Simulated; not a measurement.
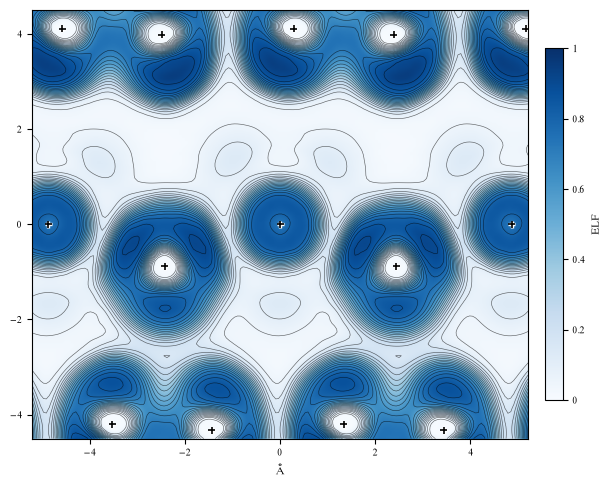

The ELF on a plane through atoms (crosses mark nuclei in the plane).

These are results of an electronic-structure code, DFT PBE, scalar-relativistic, plane waves, PAW, not measurements.

Candidates:
A. Al₈As₇Se (cell with a defect), a = 6.64 Å, b = 8.08 Å, c = 8.08 Å, α = 120.00°, β = 90.00°, γ = 90.00°. The program warned that a starting moment wasn't kept; spin-polarised.
B. HfS₃, a = 4.87 Å, b = 3.49 Å, c = 8.37 Å, α = 90.00°, β = 97.21°, γ = 90.00°. Space group P2₁/m; a structure from a database of computed crystals, not necessarily the ambient phase; computed pressure about 12 GPa in this cell.
C. AlAs, a = 6.64 Å, b = 8.08 Å, c = 8.08 Å, α = 120.00°, β = 90.00°, γ = 90.00°. Space group P6₃mc; a structure from a database of computed crystals, not necessarily the ambient phase.

Question: Which candidate gave the map?

Answer: Candidate B: HfS₃ on the (010) plane of the conventional cell, which holds Hf and S. S–S (2.10 Å): the ELF peaks at about 0.75 between the atoms. Hf–S (2.58 Å): the ELF peaks at about 0.90 in the valence shell of S, 0.9 Å from its nucleus, and is about 0.40 at the midpoint.

Run times: 3 timed runs behind this (inputs of 8 to 16 atoms) needed 2 s to 2.8 min of wall time each, on 2 to 4 threads of AMD EPYC 9R45 (Zen 5) or Arm Neoverse V1. The hosts were shared with other jobs. The program was a development build.
